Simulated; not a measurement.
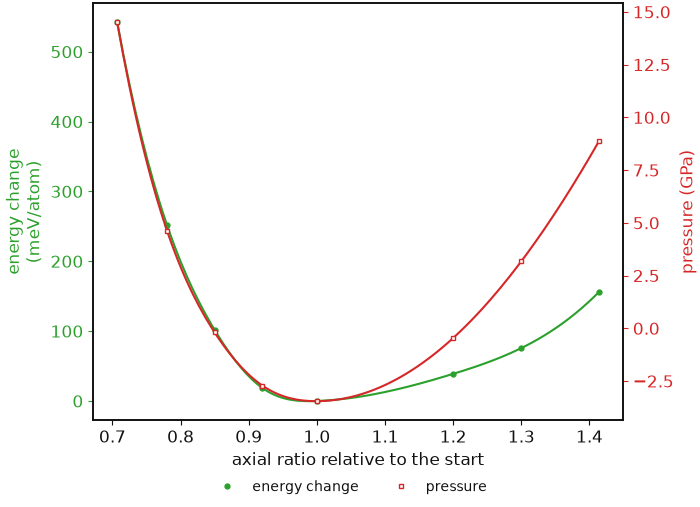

Energy change and pressure against relative axial ratio for Se, space group Pm-3m (No. 221).

The energy change is 542 meV/atom at relative axial ratio 0.707 and 156 meV/atom at 1.414; the lowest computed point is at relative axial ratio 1.000 (0 meV/atom), and no other minimum shows. The pressure goes from 14.5 GPa at relative axial ratio 0.707 to 8.9 GPa at 1.414, not monotonically, with a low of −3.5 GPa at 1.000, and changes sign near 0.85 and 1.21.

Method: deformation of a crystal at fixed volume, lengths along the axis scaled against those across it, fractional coordinates fixed, by plane-wave density functional theory with PAW datasets, free energies less that of the undisturbed cell, pressure positive in compression; scalar-relativistic. Level: LDA, no spin polarisation.

wave cutoff 420 eV; k mesh 18×18×18; occupations Gaussian; smearing width 0.15 eV; k shift (0, 0, 0) (mesh steps); start as given; path tetragonal; axis direction (0, 0, 1) (Cartesian unit vector).

Starting cell:
```
CELL_PARAMETERS angstrom
2.81056 0.00000 0.00000
0.00000 2.81056 0.00000
0.00000 0.00000 2.81056
ATOMIC_POSITIONS crystal
Se 0.00000 0.00000 0.00000
```

Limits of the calculation: reference crystal is not relaxed.

Run times: 8 of the runs behind this (LDA single point) took 3 to 8 s of wall time each (median 7.8 s), on one thread (processor not recorded). The program was a development build.
